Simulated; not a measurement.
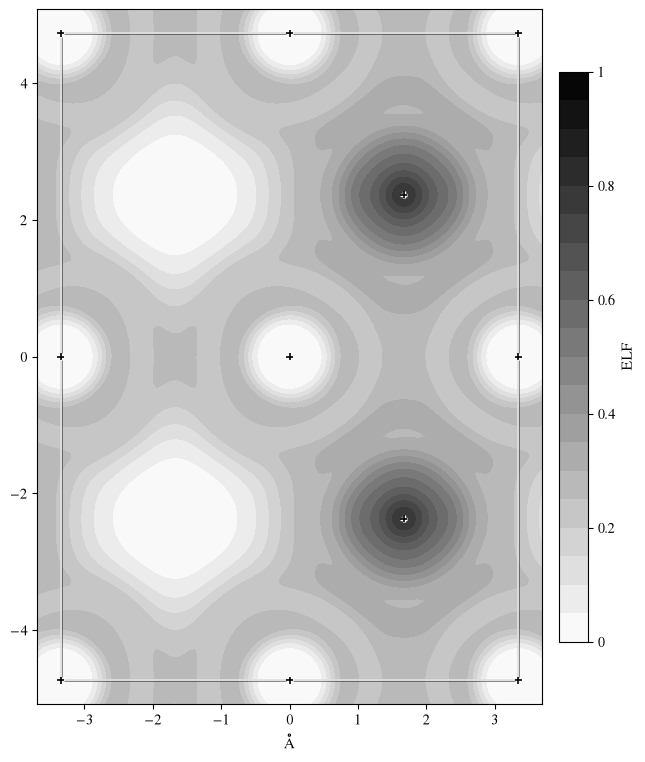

The electron localisation function on a plane through atoms (crosses mark nuclei in the plane).

The calculation used an electronic-structure code, DFT PBE, scalar-relativistic, plane waves, PAW.

Candidates:
A. SrPb (slab), a = 4.70 Å, b = 5.13 Å, c = 24.52 Å, α = 90.00°, β = 90.00°, γ = 90.00°. Built by placing these elements on a known structure type.
B. In2Au, a = 6.69 Å, b = 6.69 Å, c = 6.69 Å, α = 90.00°, β = 90.00°, γ = 90.00°. Space group Fm-3m; computed without spin polarisation.
C. Tl (slab), a = 3.61 Å, b = 6.63 Å, c = 25.45 Å, α = 90.00°, β = 90.00°, γ = 105.80°. 

> Which candidate gave the map?

Candidate B: In2Au on the (110) plane of the conventional cell, which holds In and Au. In–Au (2.90 Å): the ELF is about 0.30 at the midpoint; no localised pair shows between them.

Timing: 3 timed runs behind this (inputs of 3 to 8 atoms) took 1.4 s to 6.2 min of wall time each, on 2 to 4 threads of Arm Neoverse V1 or Arm Neoverse V2. The hosts were shared with other jobs. The program was a development build.
